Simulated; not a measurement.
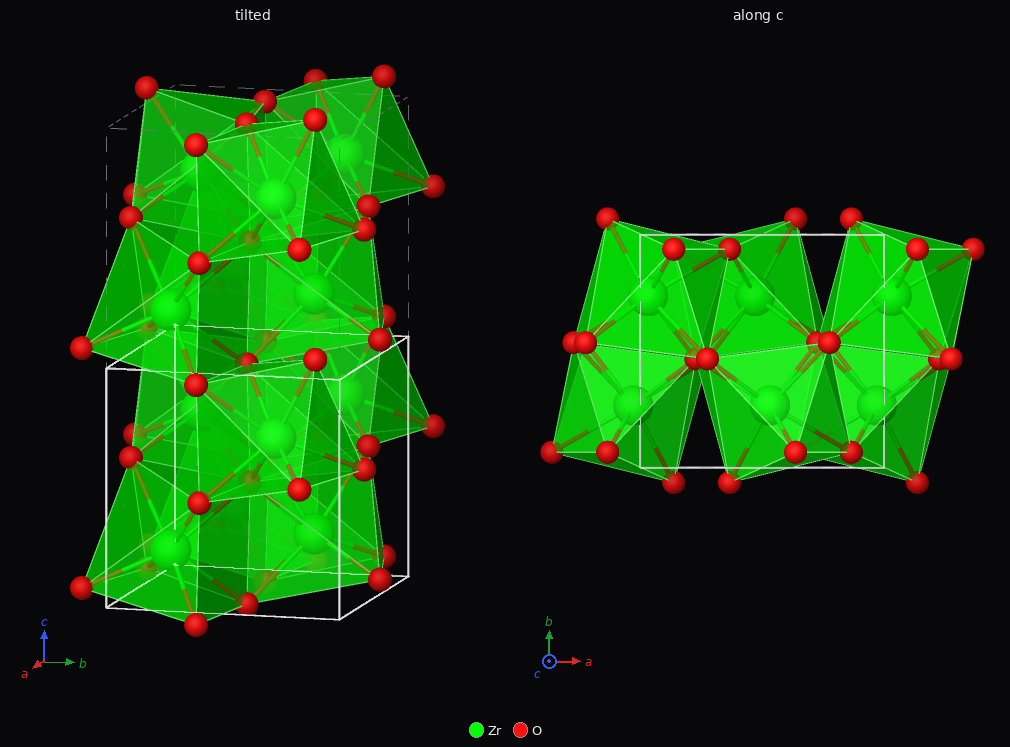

A polyhedral rendering, viewed slightly off an axis and along the c axis. The picture spans 1×1×2 cells, one conventional unit cell being drawn with solid lines. A few atoms beyond the faces are included. Cell: a = 5.324 Å, b = 5.098 Å, c = 5.128 Å, α = 90.00°, β = 90.00°, γ = 90.00°.

- Its composition is ZrO$_{2}$.
- The atoms follow space group Pca2_1 (No. 29); the Bravais lattice is primitive orthorhombic.
- Cell content 4 Zr, 8 O; Z = 4.
- Zr is linked to seven O at about 2.0 to 2.3 Å. O takes two kinds of site: 4a with four Zr in a distorted tetrahedral arrangement at about 2.1 to 2.3 Å; 4a with three Zr at about 2.0 to 2.2 Å. Some metal-metal contacts may not be counted.
- The bonds build a three-dimensional framework.

It goes back to a structure listed in the Materials Project. What is shown is the relaxed result from DFT PBE, scalar-relativistic, plane waves, PAW.

Timing: a run of the PBE cell relaxation behind this (12 atoms in its input) needed 81 s of wall time on 4 threads of Arm Neoverse V2, with a peak memory of 0.62 GiB. The host was shared, so the time is rough. The program was a development build.
